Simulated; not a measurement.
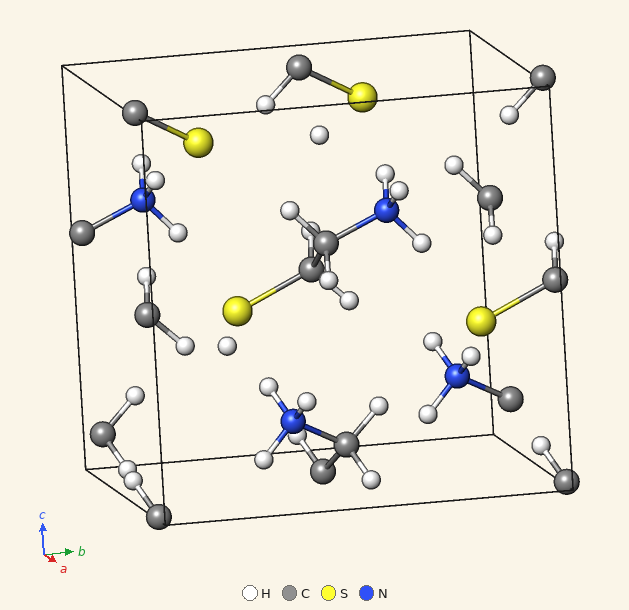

Structure drawing (ball-and-stick), viewed slightly off an axis. The edges of the conventional unit cell are marked.

Unit-cell dimensions: a = 5.18 Å, b = 9.31 Å, c = 8.74 Å, α = 90.00°, β = 100.24°, γ = 90.00°.

The composition is H7C2SN.

To which lattice type does it belong?

Base-centred monoclinic.

How many neighbours does S have, and of what kind?

Each S has one C at about 1.8 Å.

What is N bonded to?

Three H and one C in a distorted tetrahedral arrangement (about 1.1 Å to H, 1.5 Å to C).

How far does the bonding extend?

The bonds build separate H7C2SN groups.

Origin of the cell: a structure based on an entry of the Crystallography Open Database. This is the structure after a relaxation with DFT PBE+D3(BJ), scalar-relativistic, plane waves, PAW.

Time and hardware: the PBE+D3(BJ) cell relaxation behind this (22 atoms in its input) took 32 s on 4 threads of Arm Neoverse V2, with a peak memory of 0.63 GiB. The host was shared, and the program was a development build.
